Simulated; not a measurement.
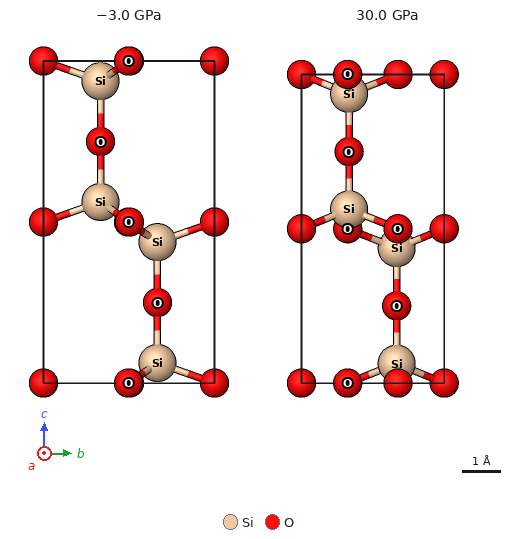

A crystal of SiO2 (set up in P6_322), relaxed (cell and atoms) at several target pressures. The picture shows the first and the last member. A ball-and-stick model of the cell of the calculation, seen along the a axis.

Computed with an electronic-structure code: DFT r2SCAN, scalar-relativistic, plane waves, PAW. Set-up: plane-wave cutoff 500 eV; k-point mesh 6 × 6 × 4; occupations gaussian; smearing width 0.02 eV; no spin polarisation; cell and atoms relaxed; force threshold 0.008 eV/Å.

```
pressure (GPa)  volume (Å³/atom)  a (Å)  c (Å)  band gap (eV)
          −3.0            17.231  5.270  8.597           6.00
           0.0            15.677  5.036  8.565           6.17
           3.0                 ?      ?      ?              ?
           8.0            13.477  4.688  8.495           6.35
          15.0            12.604  4.556  8.414           6.39
          30.0            11.506  4.399  8.237           6.41
```

Question: Estimate the missing row from the others, and compare with the calculation.

Answer: Murnaghan's form V = V₀(1 + B′P/B₀)^(−1/B′), with V₀ = 15.677 Å³ from the row at zero pressure, fits the other rows with B₀ = 38.9 GPa and B′ = 5.00 (largest miss 0.132 Å³). At 3.0 GPa it gives 15.677 × (1 + 5.00 × 3.0/38.9)^(−1/5.00) = 14.687 Å³ per atom. The calculation gives 14.546 Å³/atom (a = 4.858 Å, c = 8.542 Å). The estimate is 0.141 Å³/atom too high. For the gap a parabola through the rows −3.0, 0.0, 8.0 gives 6.28 eV, and the calculation 6.27 eV (semilocal gaps, lower than measured ones as a rule). From the first member to the last: Si–Si 3.226 → 2.743 Å, O–Si 1.613 → 1.542 Å, O–Si 1.613 → 1.575 Å.

The whole series:

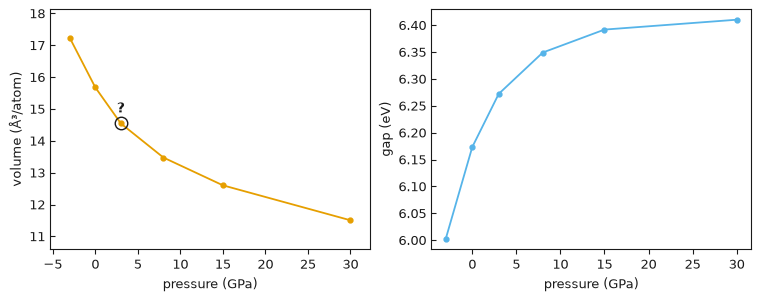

Whether another phase lies lower wasn't checked.

Cost: 6 of the runs behind this (inputs of 12 atoms) took 97 s to 4.2 min of wall time each (median 1.8 min), on 2 threads of Arm Neoverse V1 or Arm Neoverse V2. For example: r2SCAN cell relaxation, 1.7 min. Launch command: `dft run input.yaml --threads 2 --pin off --max-ram 5120MiB --backend cpu --events-out ev --progress --plain --runs-dir out`. The hosts were shared with other jobs. The program was a development build.
